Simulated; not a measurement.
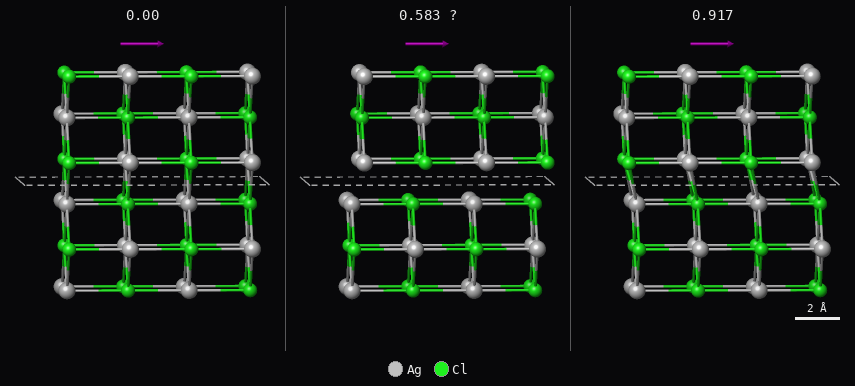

Energy scan for crystalline AgCl (P2_1/m), in which the crystal above a cut along the (1 0 0) plane of the conventional cell (between a plane of Ag/Cl below and one of Ag/Cl above, 1.98 Å apart) is slid rigidly by fractions of an in-plane lattice vector 5.61 Å long (a generalised stacking fault). One cut stands in each cell, which starts 11.9 Å high; nothing is relaxed, and the dashed outline marks the cut, the arrow on top the direction of slip. Style: ball-and-stick. Shown: the layers on both sides of the cut, from the side, nearly along the cut plane.

Level of theory: DFT PBE, scalar-relativistic, plane waves, PAW. (plane-wave cutoff 420 eV; k-point mesh 7 × 5 × 3; occupations gaussian; smearing width 0.05 eV; no spin polarisation). Energies (free energies at the smearing named) are counted from the relaxed crystal.

| slip (fraction of the lattice vector) | γ (mJ/m²) |
| --- | --- |
| 0.0000 | 0 |
| 0.0833 | 40 |
| 0.1667 | 169 |
| 0.2500 | 392 |
| 0.3333 | 685 |
| 0.4167 | 945 |
| 0.5000 | 1042 |
| 0.5833 | ? |
| 0.6667 | 690 |
| 0.7500 | 397 |
| 0.8333 | 173 |
| 0.9167 | 42 |

**Estimate the missing energy from the other rows, and compare with the calculation.**

A straight line between the two neighbours gives 866 mJ/m². A cubic through the four nearest rows (0.4167, 0.5000, 0.6667, 0.7500) gives, with Lagrange weights, (−0.1669)(945) + (0.6672)(1042) + (0.6664)(690) + (−0.1667)(397) = 931 mJ/m². The calculation gives 949 mJ/m², so the cubic is 18 mJ/m² too low and the straight line 83 mJ/m² too low, as the curve bends downwards here.

The whole profile:

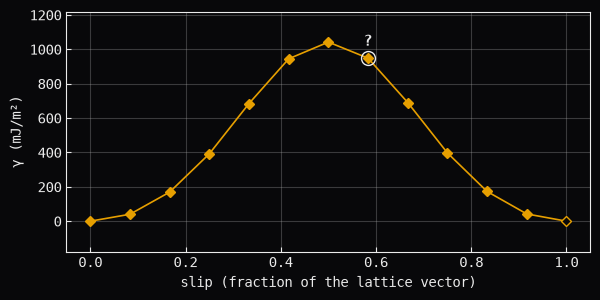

Cost: 12 of the runs behind this (PBE single point; inputs of 12 atoms) took 19 to 35 s of wall time each (median 26 s), on 2 threads of Arm Neoverse V1. Launch command: `dft run input.yaml --threads 2 --pin off --max-ram 5120MiB --backend cpu --events-out ev --progress --plain --runs-dir out`. The hosts were shared with other jobs. The program was a development build.
